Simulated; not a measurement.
# Geometry relaxation of W5HS10 (part 1 of 3)

W5HS10 (defect cell, 16 atoms in the cell), computed with DFT PBE, scalar-relativistic, plane waves, PAW, spin-polarised.

The structure derives from a Materials Project entry. It belongs to a series of runs on one base structure; here: H interstitial, charge +0, atoms relaxed at the host's cell. Figures and captions count atoms from 1; the log counts them from 0 in places.

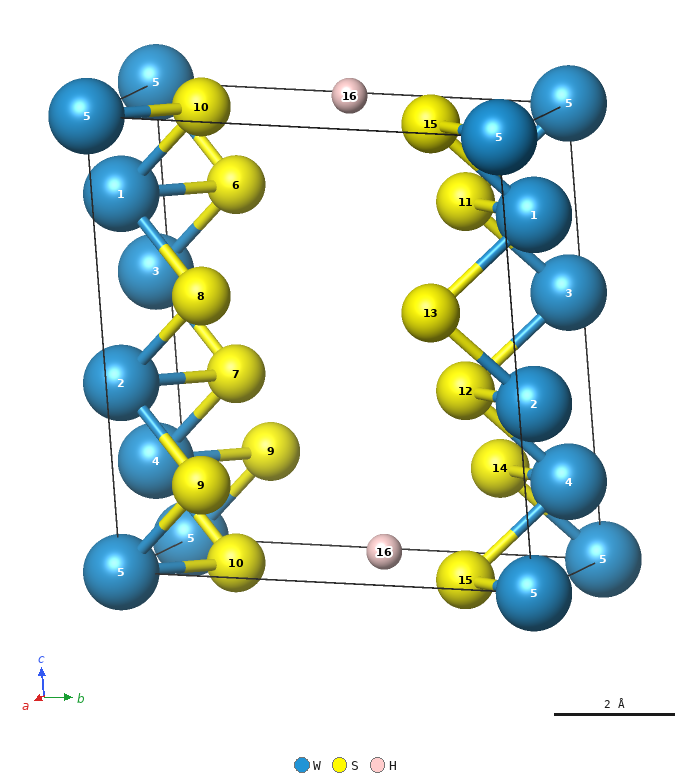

*The input geometry (ball-and-stick view of the cell of the calculation, seen slightly off an axis; atoms are numbered from 1 in the order of the input). An atom can appear more than once, as a periodic image.*

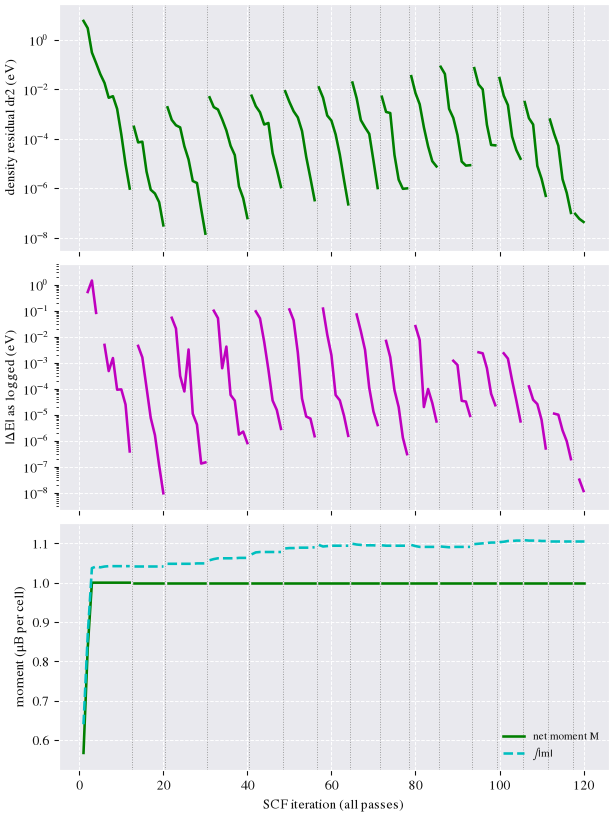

*Convergence of the self-consistent field: density residual dr2, size of the energy change and magnetic moment against the SCF iteration. The dotted lines part the SCF passes of the relaxation: geometry steps, rejected trials and re-solves on a re-selected basis.*

The 16 passes take 3 to 12 iterations each, 120 in all. The net moment goes from 0.6 to 1.0 μB per cell.

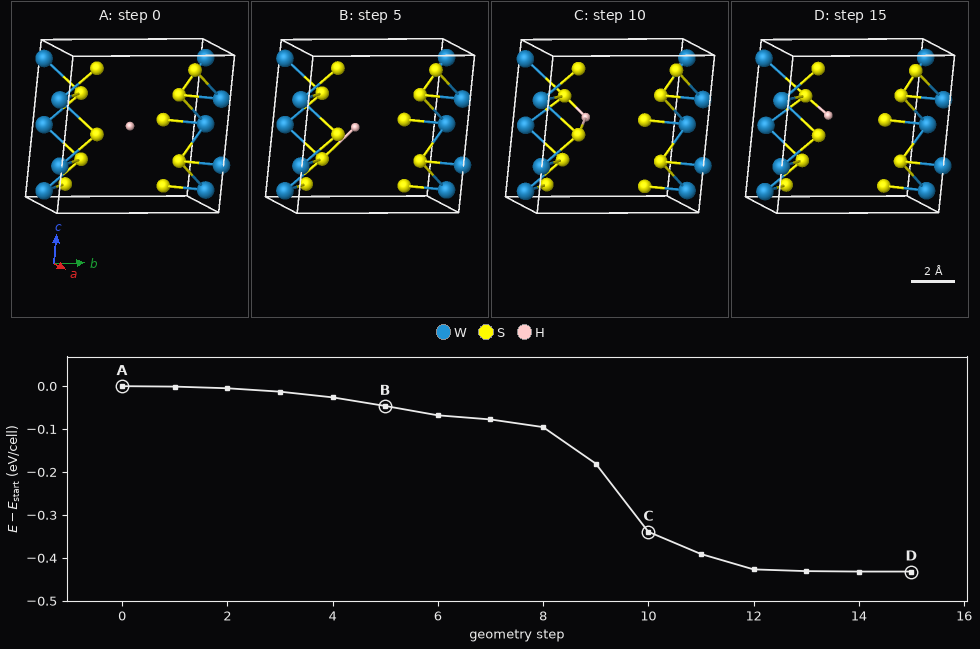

*Frames of the relaxation (ball-and-stick view of the cell of the calculation (origin shifted), seen slightly off an axis) above the curves, on which the letters mark them (the first geometry is step 0 here and step 1 in the log).*

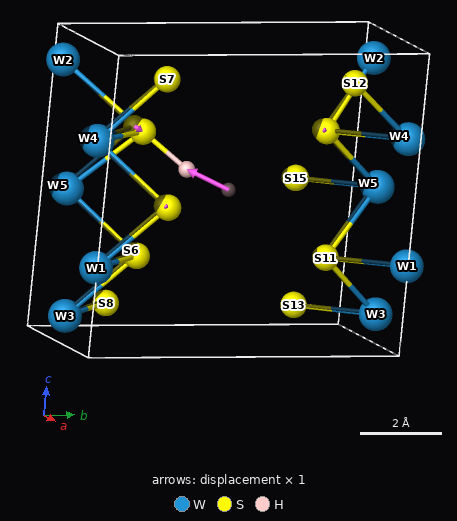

*Start (faint) and end (solid) with the displacements as pink arrows, at true length (ball-and-stick view of the cell of the calculation (origin shifted), seen slightly off an axis).*

After 15 geometry steps the energy has fallen by 0.432 eV per cell of the calculation. The largest force component goes from 0.047 to 0.018 eV/Å. The largest move is that of H16, 1.15 Å. Largest moves by element: H 1.15 Å, S 0.25 Å, W 0.10 Å. The lattice vectors keep their values. Among the contacts that change: S9–H16 2.813 → 1.433 Å, W2–S9 2.420 → 2.671 Å, W4–S9 2.420 → 2.451 Å, W4–S12 2.420 → 2.442 Å. New near contacts form: S9–H16 (2.81 → 1.43 Å). Among the angles that change: W2–S9–W4 82.4° → 78.2°, S9–W4–S10 82.4° → 79.0°, S9–W4–S12 135.3° → 138.1°. (Atoms are counted from 1 in the order of the input.)

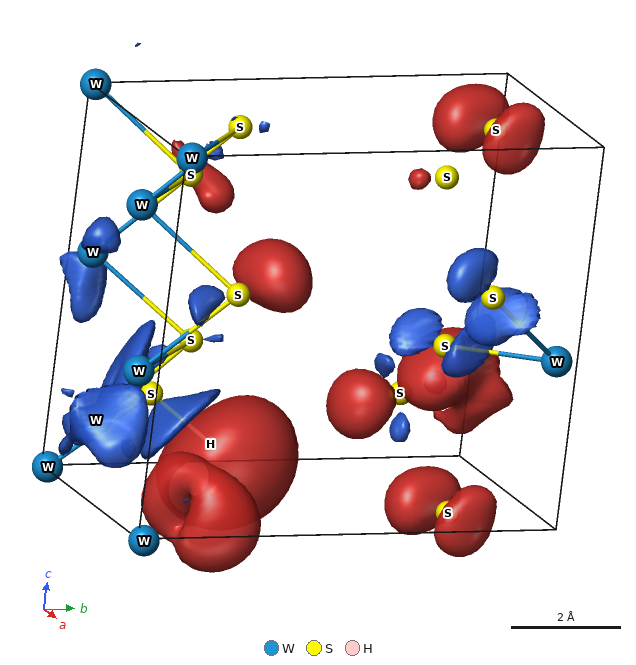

*Isosurfaces of the spin density at +0.002 (red) and −0.002 e/Å³ (blue), seen slightly off an axis. Sticks mark near contacts. The outline is the calculation cell.*

The largest spin moments sit on W: +0.3 μB in one cell of 16 atoms. The cell of the calculation (16 atoms) carries 1.0 μB net. The plotted fields are those of the smooth pseudo-waves, so they aren't physical inside the PAW spheres.

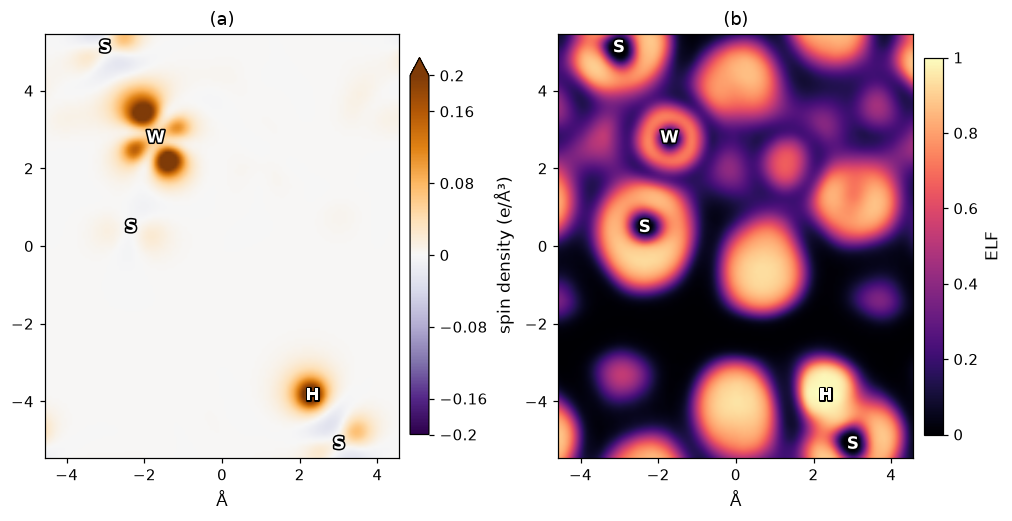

*(a) magnetisation density (up minus down); (b) electron localisation function on the (11̄0) plane of the calculation cell.*

W–S (2.40 Å): the ELF is about 0.50 at the midpoint. W–S (2.67 Å): the ELF is about 0.35 at the midpoint. The strong features right at W lie inside the PAW spheres (semicore, d or f shells) and say nothing about bonding. The largest spin moments sit on W: +0.3 μB in one cell of 16 atoms. The cell of the calculation (16 atoms) carries 1.0 μB net.

The input and output of the run follow.

Input file:
```yaml
crystal:
  lattice:
    - [0.0, -5.5213404984, 0.0]
    - [0.0, -1.8404468328, 7.4744429926]
    - [-7.9693685575, -2.7606702492, 0.0]
  atoms:
    - { symbol: W, position: [0.5993225527, 0.0020323419, 0.8] }
    - { symbol: W, position: [0.7993225527, 0.0020323419, 0.4] }
    - { symbol: W, position: [0.1993225527, 0.0020323419, 0.6] }
    - { symbol: W, position: [0.3993225527, 0.0020323419, 0.2] }
    - { symbol: W, position: [0.9993225527, 0.0020323419, 0.0] }
    - { symbol: S, position: [0.1959256669, 0.2122229993, 0.8], spin: 0.143 }
    - { symbol: S, position: [0.3959256669, 0.2122229993, 0.4] }
    - { symbol: S, position: [0.7959256669, 0.2122229993, 0.6] }
    - { symbol: S, position: [0.9959256669, 0.2122229993, 0.2], spin: 0.143 }
    - { symbol: S, position: [0.5959256669, 0.2122229993, 0.0], spin: 0.143 }
    - { symbol: S, position: [0.3360517804, 0.7918446588, 0.8], spin: 0.143 }
    - { symbol: S, position: [0.5360517804, 0.7918446588, 0.4] }
    - { symbol: S, position: [0.9360517804, 0.7918446588, 0.6] }
    - { symbol: S, position: [0.1360517804, 0.7918446588, 0.2], spin: 0.143 }
    - { symbol: S, position: [0.7360517804, 0.7918446588, 0.0], spin: 0.143 }
    - { symbol: H, position: [0.16875, 0.5, 0.00625], spin: 0.143 }
  host:
    lattice:
      - [1.5938737115, 0.9202234164, 7.4744429926]
      - [-1.5938737115, 0.9202234164, 7.4744429926]
      - [0.0, -1.8404468328, 7.4744429926]
    atoms:
      - { symbol: W, position: [0.0006774473, 0.0006774473, 0.0006774473] }
      - { symbol: S, position: [0.4040743331, 0.4040743331, 0.4040743331] }
      - { symbol: S, position: [0.2639482196, 0.2639482196, 0.2639482196] }
basis:
  ecutwfc: 420
  xc_grid: 2
kpoints:
  mp_grid: { grid: [4, 3, 4], shift: [0.0, 0.0, 0.0] }
hamiltonian:
  xc: pbe
scf:
  occupations: { method: gaussian, width: 0.01 }
output:
  forces: true
  stress: false
  eigenvalues: true
  populations: true
  charged_corrections:
    defect_position: [0.16875, 0.5, 0.00625]
    epsilon: [[11.5894, 0.0, 0.0], [0.0, 11.5894, 0.0], [0.0, 0.0, 3.2073]]
  write_density: true
  write_potential: true
  elf: true
  volumetric_format: npy
magnetization:
  spin_polarized: true
relax:
  adjacent_minimum: "off"
  f_tol: 0.025
  max_steps: 45
```

Command:
```bash
dft run input.yaml --threads 4 --pin off --max-ram 10240MiB --backend cpu --events-out ev --progress --plain --runs-dir out
```

Log:
```
Engine: dft, aarch64-unknown-linux-gnu
Pseudopotentials: kind: paw
Pseudopotential: W, paw, valence charge 14, recommended cutoff 420 eV (normal), W.paw
Pseudopotential: S, paw, valence charge 6, recommended cutoff 420 eV (normal), S.paw
Pseudopotential: H, paw, valence charge 1, recommended cutoff 420 eV (normal), H.paw
Functional definition: PBE
  parameter kappa = 0.804
  parameter beta = 0.06672455060314922
  exchange = pbe_x(kappa = kappa, mu = beta*pi^2/3)
  correlation = pbe_c(beta = beta)
Crystal: 16 atoms, lattice volume = 328.887 Å³
Basis set: ecut = 420 eV, 6405 PW (Γ), exchange–correlation on 80×108×120 points (8 copies of the dense FFT grid, shifted against one another)
Bands: 83, of which v1, the nominal top of the filled ones, is band 66 counted from 1 (65 counted from 0)
Symmetry: 1 space group operations
Space group: P1 (ITA 1), of the structure as read, at distance tolerance 6.9e-5 Å
Magnetic group: BNS 1.1 (UNI 1), of the structure as read, at distance tolerance 6.9e-5 Å
k-points: 26 of 48 (time reversal used)
Non-local potential: W, projectors of the file, l = 0: 3, l = 1: 2, l = 2: 2, l = 3: 1
Non-local potential: S, projectors of the file, l = 0: 2, l = 1: 2, l = 2: 2
Non-local potential: H, projectors of the file, l = 0: 2, l = 1: 1
PAW form: soft (Blöchl's): semilocal exchange-correlation on the pseudo side does not see the compensation charge
PAW one-centre angular grid: W, 590 points (default); XC on 64 Gauss nodes
PAW one-centre angular grid: S, 110 points (default); XC on 64 Gauss nodes
PAW one-centre angular grid: H, 110 points (default); XC on 64 Gauss nodes
Starting moments: Σ|m| = 1.001 μB on 7 of 16 sites
Initial wavefunctions: pseudopotential atomic-orbital guess
Functional: x = pbe(κ = 0.804, μ = 0.2195149727645171), c = pbe(β = 0.06672455060314922)
SCF iter   1: F=—  HF=-60968.776175 eV  |F-HF|=—  |Δ(HF+E_count)|=         —  Δρ=2.00e-2 (↑2.00e-2 ↓1.95e-2)  dr2=5.72e0  dr2_m=4.75e-2  M=0.567 μB ∫|m|=0.640 μB  β_m=0.30  ethr=3.10e-3  ⟨swp⟩=7.0  Hψ=18172  notcnv=0  defer=12
Mixer restart at iter 1: flushing history
preconditioner: auto → Resta (q_TF=auto, 2.340 Å⁻¹)  ε∞=6.2  [insulator: Δε(μ)=0.043 eV  Ē_g=8.567 eV  σ=0.010 eV  W_gap=0.78  n_scr=66 (ndim 8)  ℏωp=19.5 eV  f_vac=0.138  D(μ)=4.66/eV (n_scr^D=18)  ε∞_Penn≈6.2]
spin=Collinear: Resta preconditioning applied to the charge; magnetization (m = ρ↑ − ρ↓) channel mixes plain (no charge-response kernel on spin).
SCF iter   2: F=—  HF=-60969.292548 eV  |F-HF|=—  |Δ(HF+E_count)|=   5.16e-1  Δρ=1.48e-2 (↑1.48e-2 ↓1.46e-2)  dr2=2.92e0  dr2_m=8.15e-2  M=0.833 μB ∫|m|=0.866 μB  β_m=0.63  ethr=3.10e-3  ⟨swp⟩=2.0  Hψ=5326  notcnv=0  defer=569
SCF iter   3: F=—  HF=-60970.711362 eV  |F-HF|=—  |Δ(HF+E_count)|=    1.42e0  Δρ=4.18e-3 (↑4.05e-3 ↓4.18e-3)  dr2=3.03e-1  dr2_m=1.18e-2  M=1.000 μB ∫|m|=1.037 μB  β_m=0.67  ethr=2.23e-3  ⟨swp⟩=2.6  Hψ=6682  notcnv=0  defer=569
SCF iter   4: F=—  HF=-60970.792941 eV  |F-HF|=—  |Δ(HF+E_count)|=   8.16e-2  Δρ=2.17e-3 (↑2.02e-3 ↓2.17e-3)  dr2=1.13e-1  dr2_m=2.11e-3  M=1.000 μB ∫|m|=1.041 μB  β_m=0.71  ethr=2.32e-4  ⟨swp⟩=3.2  Hψ=6940  notcnv=0  defer=542
SCF iter   5: F=—  HF=-60970.789437 eV  |F-HF|=—  |Δ(HF+E_count)|=         —  Δρ=1.00e-3 (↑9.86e-4 ↓1.00e-3)  dr2=4.06e-2  dr2_m=9.21e-4  M=1.000 μB ∫|m|=1.039 μB  β_m=0.71  ethr=8.65e-5  ⟨swp⟩=3.2  Hψ=6686  notcnv=0  defer=537
Mixer restart at iter 5: flushing history
SCF iter   6: F=—  HF=-60970.794237 eV  |F-HF|=—  |Δ(HF+E_count)|=   4.80e-3  Δρ=7.46e-4 (↑7.05e-4 ↓7.46e-4)  dr2=1.79e-2  dr2_m=2.92e-4  M=1.000 μB ∫|m|=1.041 μB  β_m=0.67  ethr=3.10e-5  ⟨swp⟩=3.0  Hψ=6650  notcnv=0  defer=539
SCF iter   7: F=—  HF=-60970.794711 eV  |F-HF|=—  |Δ(HF+E_count)|=   4.74e-4  Δρ=3.91e-4 (↑3.91e-4 ↓3.67e-4)  dr2=4.51e-3  dr2_m=1.15e-4  M=1.000 μB ∫|m|=1.042 μB  β_m=0.76  ethr=1.37e-5  ⟨swp⟩=2.9  Hψ=5939  notcnv=0  defer=539
SCF iter   8: F=—  HF=-60970.796207 eV  |F-HF|=—  |Δ(HF+E_count)|=   1.50e-3  Δρ=3.50e-4 (↑3.49e-4 ↓3.50e-4)  dr2=5.22e-3  dr2_m=4.09e-5  M=1.000 μB ∫|m|=1.042 μB  β_m=0.76  ethr=3.44e-6  ⟨swp⟩=2.2  Hψ=6511  notcnv=0  defer=539
SCF iter   9: F=—  HF=-60970.796298 eV  |F-HF|=—  |Δ(HF+E_count)|=   9.13e-5  Δρ=2.00e-4 (↑1.94e-4 ↓2.00e-4)  dr2=1.61e-3  dr2_m=1.86e-5  M=1.000 μB ∫|m|=1.042 μB  β_m=0.88  ethr=3.44e-6  ⟨swp⟩=2.0  Hψ=4848  notcnv=0  defer=539
SCF iter  10: F=—  HF=-60970.796392 eV  |F-HF|=—  |Δ(HF+E_count)|=   9.39e-5  Δρ=6.01e-5 (↑5.69e-5 ↓6.01e-5)  dr2=1.48e-4  dr2_m=1.96e-6  M=1.000 μB ∫|m|=1.042 μB  β_m=0.94  ethr=1.23e-6  ⟨swp⟩=2.0  Hψ=5882  notcnv=0  defer=539
SCF iter  11: F=—  HF=-60970.796417 eV  |F-HF|=—  |Δ(HF+E_count)|=   2.47e-5  Δρ=1.50e-5 (↑1.47e-5 ↓1.50e-5)  dr2=9.41e-6  dr2_m=4.84e-8  M=1.000 μB ∫|m|=1.042 μB  β_m=0.81  ethr=1.13e-7  ⟨swp⟩=2.0  Hψ=6191  notcnv=0  defer=539
SCF iter  12: F=-60970.796417 eV  HF=-60970.796417 eV  |F-HF|=6.10e-7  |Δ(HF+E_count)|=   3.88e-7  Δρ=5.43e-6 (↑5.43e-6 ↓5.24e-6)  dr2=9.70e-7  dr2_m=3.08e-10  M=1.000 μB ∫|m|=1.042 μB  ethr=7.18e-9  ⟨swp⟩=18.0  Hψ=39817  notcnv=0
SCF 1 converged in 12 iterations: F = -60970.796417 eV  dr2 = 9.70e-7
  greatest PAW one-centre occupation: 1.000 electrons in one spin orbital (limit 2), on the W atom at site 1 (counted from 0), in its partial waves of l = 0
relax step   1: F+E_penalty+E_count = -60970.79641651 eV  Δ(F+E_penalty+E_count) = +0.000e0 eV  max|allowed force component| = 4.704e-2 eV/Å  Δτ_max = 0.0000 Å  (12 SCF iters, dr2 threshold 1.56e-5 eV, accepted)
Initial density: handed on by an earlier stage of this run
Starting moments: Σ|m| = 1.001 μB on 7 of 16 sites; this step starts from the density that it was given
Initial wavefunctions: those handed on with the density
iter 1 solved again at ethr=2.38e-7 eV; its pass at ethr=3.10e-3 eV (dr2=3.12e-4 eV) is discarded
SCF iter   1: F=—  HF=-60970.791334 eV  |F-HF|=—  |Δ(HF+E_count)|=         —  Δρ=5.44e-4 (↑5.44e-4 ↓4.56e-4)  dr2=3.03e-4  dr2_m=6.49e-4  M=1.000 μB ∫|m|=1.043 μB  β_m=0.65  ethr=2.38e-7  ⟨swp⟩=3.2  Hψ=14616  notcnv=0  defer=533
preconditioner: auto → Resta (q_TF=auto, 2.340 Å⁻¹)  ε∞=6.4  [insulator: Δε(μ)=1.282 eV  Ē_g=8.396 eV  σ=0.010 eV  W_gap=1.00  n_scr=66 (ndim 8)  ℏωp=19.5 eV  f_vac=0.160  D(μ)=0.00/eV (n_scr^D=0)  ε∞_Penn≈6.4]
spin=Collinear: Resta preconditioning applied to the charge; magnetization (m = ρ↑ − ρ↓) channel mixes plain (no charge-response kernel on spin).
SCF iter   2: F=—  HF=-60970.795721 eV  |F-HF|=—  |Δ(HF+E_count)|=   4.39e-3  Δρ=2.47e-4 (↑2.47e-4 ↓1.83e-4)  dr2=7.11e-5  dr2_m=1.20e-4  M=1.000 μB ∫|m|=1.043 μB  β_m=0.65  ethr=2.31e-7  ⟨swp⟩=3.0  Hψ=7565  notcnv=0  defer=533
SCF iter   3: F=—  HF=-60970.797310 eV  |F-HF|=—  |Δ(HF+E_count)|=   1.59e-3  Δρ=5.66e-5 (↑5.66e-5 ↓5.38e-5)  dr2=7.59e-5  dr2_m=3.09e-6  M=1.000 μB ∫|m|=1.043 μB  β_m=0.58  ethr=5.43e-8  ⟨swp⟩=2.9  Hψ=7758  notcnv=0  defer=533
SCF iter   4: F=—  HF=-60970.797420 eV  |F-HF|=—  |Δ(HF+E_count)|=   1.10e-4  Δρ=2.60e-5 (↑1.76e-5 ↓2.60e-5)  dr2=4.72e-6  dr2_m=8.24e-7  M=1.000 μB ∫|m|=1.043 μB  β_m=0.79  ethr=5.43e-8  ⟨swp⟩=2.1  Hψ=5821  notcnv=0  defer=533
SCF iter   5: F=—  HF=-60970.797427 eV  |F-HF|=—  |Δ(HF+E_count)|=   7.52e-6  Δρ=9.26e-6 (↑6.57e-6 ↓9.26e-6)  dr2=8.72e-7  dr2_m=1.18e-7  M=1.000 μB ∫|m|=1.043 μB  β_m=0.89  ethr=3.60e-9  ⟨swp⟩=2.7  Hψ=6858  notcnv=0  defer=533
SCF iter   6: F=—  HF=-60970.797429 eV  |F-HF|=—  |Δ(HF+E_count)|=   1.64e-6  Δρ=4.69e-6 (↑4.21e-6 ↓4.69e-6)  dr2=6.13e-7  dr2_m=1.36e-8  M=1.000 μB ∫|m|=1.043 μB  β_m=0.89  ethr=6.65e-10  ⟨swp⟩=3.0  Hψ=6980  notcnv=0  defer=533
SCF iter   7: F=—  HF=-60970.797429 eV  |F-HF|=—  |Δ(HF+E_count)|=   1.12e-7  Δρ=2.94e-6 (↑2.90e-6 ↓2.94e-6)  dr2=2.74e-7  dr2_m=8.74e-10  M=1.000 μB ∫|m|=1.043 μB  β_m=0.81  ethr=4.68e-10  ⟨swp⟩=2.2  Hψ=6216  notcnv=0  defer=533
SCF iter   8: F=-60970.797429 eV  HF=-60970.797429 eV  |F-HF|=2.50e-9  |Δ(HF+E_count)|=   9.58e-9  Δρ=1.29e-6 (↑9.74e-7 ↓1.29e-6)  dr2=3.17e-8  dr2_m=4.01e-10  M=1.000 μB ∫|m|=1.043 μB  ethr=7.63e-11  ⟨swp⟩=13.3  Hψ=32579  notcnv=0
SCF 2 converged in 8 iterations: F = -60970.797429 eV  dr2 = 3.17e-8
relax step   2: F+E_penalty+E_count = -60970.79742880 eV  Δ(F+E_penalty+E_count) = -1.012e-3 eV  max|allowed force component| = 3.644e-2 eV/Å  Δτ_max = 0.0231 Å  (8 SCF iters, accepted)
[... from here on the SCF iterations and repeated set-up lines of each step are left out, up to the last step ...]
SCF 3 converged in 10 iterations: F = -60970.801321 eV  dr2 = 1.47e-8
```

A run of the PBE relaxation behind this (16 atoms in its input) took 18 min on 4 threads of Arm Neoverse V1, with a peak memory of 1.6 GiB. The machine was shared, so the time is rough. The program was a development build.
